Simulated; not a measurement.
## Single-point calculation, with input and output: TiOs

- system: TiOs (P4/mmm, 2 atoms in the cell)
- method: DFT r2SCAN, scalar-relativistic, plane waves, PAW, no spin polarisation

The structure derives from an entry of the Crystallography Open Database. It belongs to a series of runs on one base structure; here: strain +0.050 along x and y, +0.025 along z, atoms carried along.

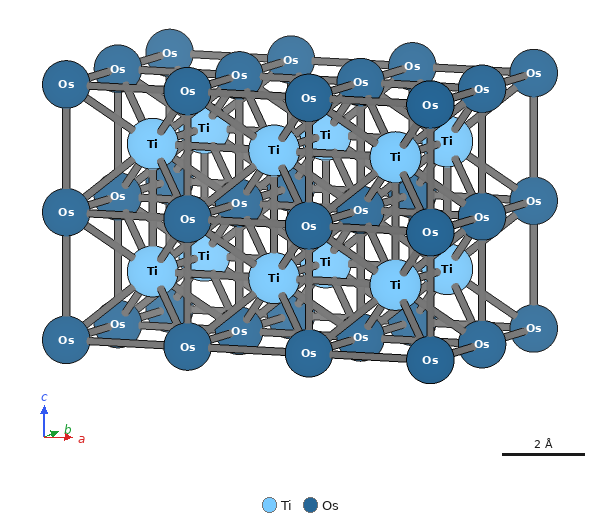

Figure 1. The structure as given in the input (ball-and-stick view of the cell of the calculation, repeated 3 × 2 × 2, seen slightly off an axis). An atom can appear more than once, as a periodic image.

Key numbers

```tsv
quantity	value
outcome	converged
space group (tolerance 0.01 Å)	P4/mmm (123)
electrons treated	28
free energy	−13903.2984 eV
Fermi energy	17.501 eV
gap on the k-point mesh	none (metallic)
pressure	−24.50 GPa
largest force (length of the vector)	under 0.001 eV/Å
hardware	1 thread of Oxide Virtual Turin-like (Zen 5), 32 GiB of memory available, shared host
wall time	16 s
peak memory	0.62 GiB
```

Remarks

Spin–orbit coupling is left out, which matters for Os. The cell is under a tension of 25 GPa at this level, so it is not at its volume of zero pressure.

Input
```yaml
crystal:
  lattice:
    - [3.234, 0.0, 0.0]
    - [0.0, 3.234, 0.0]
    - [0.0, 0.0, 3.157]
  atoms:
    - { symbol: Ti, position: [0.5, 0.5, 0.5] }
    - { symbol: Os, position: [0.0, 0.0, 0.0] }
basis:
  ecutwfc: 500
kpoints:
  mp_grid: { grid: [16, 16, 16] }
hamiltonian:
  xc: r2scan
scf:
  occupations: { method: gaussian, width: 0.15 }
output:
  forces: true
  stress: true
  eigenvalues: true
  write_density: true
  write_potential: true
  elf: true
  volumetric_format: npy
```

Run as:
```bash
dft run input.yaml --threads 1 --pin off --max-ram 2560MiB --backend cpu --events-out ev --progress --plain --runs-dir out
```

Output
```
Engine: dft, x86_64-unknown-linux-gnu
Pseudopotentials: kind: paw
Pseudopotential: Ti, paw, valence charge 12, recommended cutoff 500 eV (meta_gga), Ti.paw
Pseudopotential: Os, paw, valence charge 16, recommended cutoff 500 eV (meta_gga), Os.paw
Functional definition: r2SCAN
  parameter k0 = 0.174
  parameter k1 = 0.065
  parameter a1 = 4.9479
  exchange = r2scan_x(k0 = k0, k1 = k1, a1 = a1)
  correlation = r2scan_c
Crystal: 2 atoms, lattice volume = 33.018 Å³
Basis set: ecut = 500 eV, 831 PW (Γ), exchange–correlation on 96×96×96 points (64 copies of the dense FFT grid, shifted against one another)
Bands: 18, of which v1, the nominal top of the filled ones, is band 14 counted from 1 (13 counted from 0)
Symmetry: 16 space group operations
Space group: P4/mmm (ITA 123), of the structure as read, at distance tolerance 3.2e-5 Å
k-points: 405 of 4096
Non-local potential: Ti, projectors of the file, l = 0: 3, l = 1: 2, l = 2: 3, l = 3: 1
Non-local potential: Os, projectors of the file, l = 0: 3, l = 1: 2, l = 2: 2, l = 3: 1
PAW form: soft (Blöchl's): semilocal exchange-correlation on the pseudo side does not see the compensation charge
PAW frozen core: Ti, regenerated for the run's functional (the file was generated under x = pbe(κ = 0.804, μ = 0.2195149727645171), c = pbe(β = 0.06672455060314922))
PAW frozen core: Os, regenerated for the run's functional (the file was generated under x = pbe(κ = 0.804, μ = 0.2195149727645171), c = pbe(β = 0.06672455060314922))
PAW one-centre angular grid: Ti, 590 points (default); XC on 160 Gauss nodes
PAW one-centre angular grid: Os, 590 points (default); XC on 160 Gauss nodes
Initial density: superposition of atomic densities (neutral atoms: chi_scale 0, normalization atom), corrected by the library's trained network
Initial wavefunctions: pseudopotential atomic-orbital guess
Functional: x = r2scan, c = r2scan; τ floored in thin density (d = 2e-4 eV/Å³)
SCF iter   1: F=—  HF=-13903.360984 eV  |F-HF|=—  |Δ(HF+E_count)|=         —  Δρ=3.78e-2  dr2=8.28e-1  dr2_τ=8.68e-2  ethr=1.77e-3  ⟨swp⟩=4.2  Hψ=27976  notcnv=0
preconditioner: auto → none  [metal: Δε(μ)=0.037 eV  Ē_g=4.829 eV  σ=0.150 eV  W_gap=0.14  n_scr=6 (ndim 8)  ℏωp=22.4 eV  f_vac=0.000  D(μ)=0.21/eV (n_scr^D=0)  sad-step TF]
SCF iter   2: F=—  HF=-13903.319812 eV  |F-HF|=—  |Δ(HF+E_count)|=   4.12e-2  Δρ=2.51e-2  dr2=3.27e-1  dr2_τ=1.01e-1  ethr=1.77e-3  ⟨swp⟩=2.2  Hψ=12987  notcnv=0
SCF iter   3: F=—  HF=-13903.296743 eV  |F-HF|=—  |Δ(HF+E_count)|=   2.31e-2  Δρ=3.66e-3  dr2=1.76e-3  dr2_τ=2.90e-4  ethr=1.17e-3  ⟨swp⟩=2.1  Hψ=10241  notcnv=0
SCF iter   4: F=—  HF=-13903.299326 eV  |F-HF|=—  |Δ(HF+E_count)|=   2.58e-3  Δρ=3.67e-3  dr2=8.72e-3  dr2_τ=5.65e-4  ethr=6.29e-6  ⟨swp⟩=2.1  Hψ=10806  notcnv=0
SCF iter   5: F=—  HF=-13903.298429 eV  |F-HF|=—  |Δ(HF+E_count)|=   8.97e-4  Δρ=2.37e-4  dr2=2.66e-5  dr2_τ=8.64e-7  ethr=6.29e-6  ⟨swp⟩=2.0  Hψ=9449  notcnv=0
SCF iter   6: F=—  HF=-13903.298428 eV  |F-HF|=—  |Δ(HF+E_count)|=   1.10e-6  Δρ=2.77e-4  dr2=4.41e-5  dr2_τ=1.89e-6  ethr=9.49e-8  ⟨swp⟩=2.1  Hψ=10356  notcnv=0
SCF iter   7: F=-13903.298423 eV  HF=-13903.298423 eV  |F-HF|=4.38e-8  |Δ(HF+E_count)|=   4.80e-6  Δρ=1.16e-5  dr2=5.75e-8  dr2_τ=6.51e-9  ethr=3.57e-10  ⟨swp⟩=6.6  Hψ=42797  notcnv=0
the search or the solves at the SCF's close seem to have found levels that the self-consistency loop had missed (the run counts 2). By its estimate they hold under 1e-12 electrons; where the run keeps them, the occupations were computed again with them
SCF 1 converged in 7 iterations: F = -13903.298423 eV  dr2 = 5.75e-8
  greatest PAW one-centre occupation: 1.000 electrons in one spin orbital (limit 2), on the Os atom at site 1 (counted from 0), in its partial waves of l = 0
```

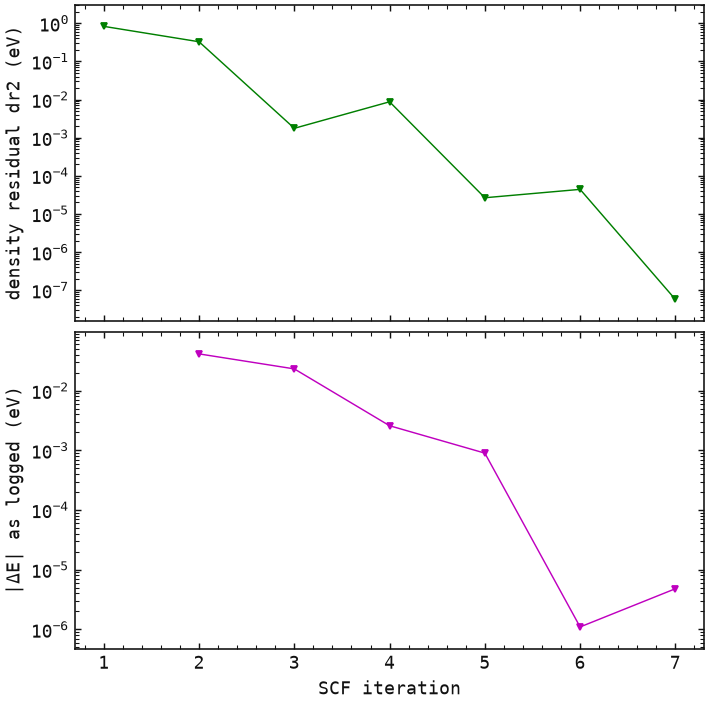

Figure 2. Convergence of the self-consistent field: density residual dr2 and size of the energy change against the SCF iteration. The residual comes down, with one marked jump up, by a factor of about 5, at step 4.

```
SCF converged after 7 iterations
Free energy (F): -13903.298423 eV
Harris-Foulkes:  -13903.298423 eV  (|F-HF|=4.38e-8)
Internal energy: -13903.295066 eV  (E = F + TS)
E sigma→0 (E₀):  -13903.296745 eV
Entropy (-TS):   -0.003357 eV (-1.679 meV/atom)
Fermi energy:    17.500951 eV
--- Per-component energies (eV) ---
  E_band       = -328.967970
  E_kinetic    = 829.313669
  E_local      = -1767.069163  (includes V_loc(G=0)·N_el)
  E_nonlocal   = 2.775562
  E_hartree    = 708.583262
  E_xc         = -344.369839
  E_vxc        = -444.762406  (∫ρ·V_xc dr)
  E_paw        = -10093.810823  (= ΣΔE_a)
  E_vpaw       = -393.834439  (= ΣTr[D̂ρ^β])
  E_aug_tail   = -0.000051  (compensation charges beyond the density's cutoff)
  E_vtau       = 27.445891  (kinetic-family band-sum trace: ∫τ·v_τ [+ j·A + Jᵃ·Aᵃ] dr)
  E_ewald      = -3238.079212
  E_core_change = -0.638470  (= ΣΔE_core)
  E_smearing   = -0.003357  (= −TS)
  E_closure    = 0.000000  (closes the sum)
  Σ components = -13903.298423   (vs F -13903.298423, Δ=0.00e0)
--- Forces (eV/Å), atoms counted from 1 ---
  atom   1  Ti    -0.00000000    -0.00000000     0.00000000
  atom   2  Os     0.00000000     0.00000000     0.00000000
  max |Σ_I F_I| component: 6.31e-30 eV/Å
--- Stress (GPa, compression-positive) ---
      -26.727599       0.000000       0.000000
        0.000000     -26.727599       0.000000
        0.000000       0.000000     -20.051915
  P = ⅓ Tr σ = -24.5024 GPa (-245.024 kbar)
--- Band table (eV; the first three rows and the last of 405) ---
  k-point 0: bands = ["-70.3394", "-42.2245", "-29.0851", "-29.0851", "-29.0387", "-17.3005", "-17.3005", "-17.2869", "9.1093", "12.9058", "12.9496", "16.0974", "16.3272", "16.3272", "19.1998", "19.4466", "20.6632", "20.6632"]
  k-point 1: bands = ["-70.3393", "-42.2240", "-29.0846", "-29.0846", "-29.0432", "-17.3004", "-17.3004", "-17.2940", "9.1916", "12.9452", "13.0060", "16.1263", "16.3046", "16.3046", "19.2316", "19.3741", "20.4915", "20.4915"]
  k-point 2: bands = ["-70.3388", "-42.2225", "-29.0831", "-29.0831", "-29.0560", "-17.3141", "-17.3000", "-17.3000", "9.4337", "13.0617", "13.1679", "16.2115", "16.2415", "16.2415", "19.1635", "19.3225", "20.0707", "20.0707"]
  k-point 404: bands = ["-70.3290", "-42.1869", "-29.1568", "-29.1568", "-29.1425", "-17.4394", "-17.4153", "-17.4153", "13.9345", "13.9345", "14.0225", "16.0217", "16.0217", "16.1332", "18.6782", "18.8632", "20.2484", "20.3288"]
```

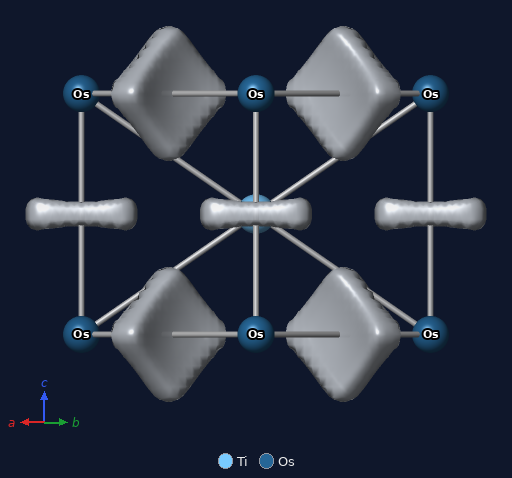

Figure 3. Isosurface of the ELF at 0.45 (grey), seen along [110]. Only the valence region is drawn (cores and ρ < 0.01 e/Å³ removed). Sticks mark near contacts. The outline is the cell set on symmetry axes. The ELF exceeds this value in three regions between bonded Os–Os atoms (shared pairs), counted in one cell of 2 atoms. Profiles from the grid: Ti–Os (2.78 Å): the ELF is about 0.35 at the midpoint (no localised pair between them). Ti–Ti (3.16 Å): the ELF is about 0.25 at the midpoint (no shared electron pair). The plotted fields are those of the smooth pseudo-waves, so they aren't physical inside the PAW spheres.

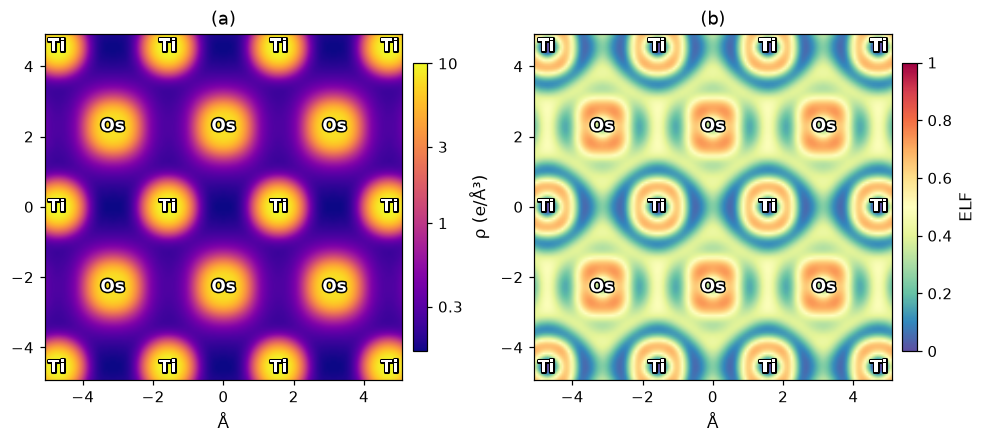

Figure 4. (a) valence charge density (pseudo); (b) ELF on the (110) plane of the conventional cell. Ti–Os (2.78 Å): the density is about 0.32 e/Å³ at the midpoint, with its minimum of 0.29 e/Å³ about 1.2 Å from Ti; the ELF is about 0.35 at the midpoint (no shared electron pair). Ti–Ti (3.16 Å): ρ is about 0.16 e/Å³ halfway; the ELF is about 0.25 at the midpoint (no localised pair between them). Os–Os (3.16 Å): ρ is about 0.27 e/Å³ halfway; the ELF is about 0.45 at the midpoint (no shared electron pair). Away from the nuclei the density in this plane falls to 0.16 e/Å³ at its lowest. The strong features right at Ti and Os lie inside the PAW spheres (semicore, d or f shells) and say nothing about bonding.
